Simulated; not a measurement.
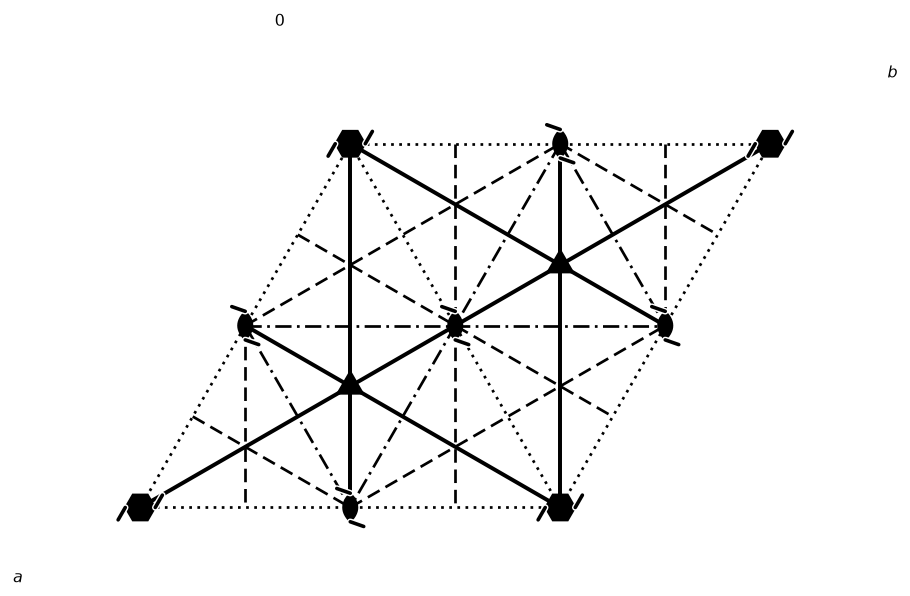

Symmetry elements of a space group, projected down c, computed from the operations of a computed or model structure of composition AlAs.

Symbols follow the International Tables: origin at the upper left, the third axis towards the viewer; heavy, dashed, dotted, dash-dotted and dash-dot-dot lines are mirror, in-plane glide, out-of-plane glide, diagonal (n; with arrows d) and double (e) glide planes seen edge on; arrows at the rim are 2 (full head) and 2₁ (half head) axes in the plane; the corner sign is a plane parallel to the page; fractions are heights. Handed screw axes carry their printed symbol instead of tails.

> Which space group is it?

No. 186, P6_3mc; primitive hexagonal, point group 6mm, 12 general positions a cell.

> List the elements shown.

6₃ axes along c at (0, 0); 3 axes along c at (1/3, 2/3), (2/3, 1/3); 2₁ axes along c at (0, 1/2), (1/2, 0), (1/2, 1/2); mirror planes holding c and [1 2 0] or [2 1 0] or [−1 1 0]; in-plane glide planes holding c and [1 2 0] or [2 1 0] or [−1 1 0]; c glide planes normal to a*, at x = 0; n glide planes normal to a*, at x = 1/2; c glide planes normal to b*, at y = 0; n glide planes normal to b*, at y = 1/2; c glide planes holding c and [1 1 0]; diagonal glide planes holding c and [1 1 0]. Heights repeat every half period; positions are (a, b) fractions, modulo 1.

> Write the general positions (in any order).

x, y, z; x−y, x, z+1/2; −y, x−y, z; −x, −y, z+1/2; −x+y, −x, z; y, −x+y, z+1/2; y, x, z+1/2; x, x−y, z; x−y, −y, z+1/2; −y, −x, z; −x, −x+y, z+1/2; −x+y, y, z

Timing: the run behind this (4 atoms in its input) took 31 s of wall time on one thread of Intel Xeon 6975P-C (Granite Rapids), with a peak memory of 0.61 GiB. The command was `dft run input.yaml --threads 1 --pin off --max-ram 2560MiB --backend cpu --events-out ev --progress --plain --runs-dir out`. The host was shared, and the program was a development build.
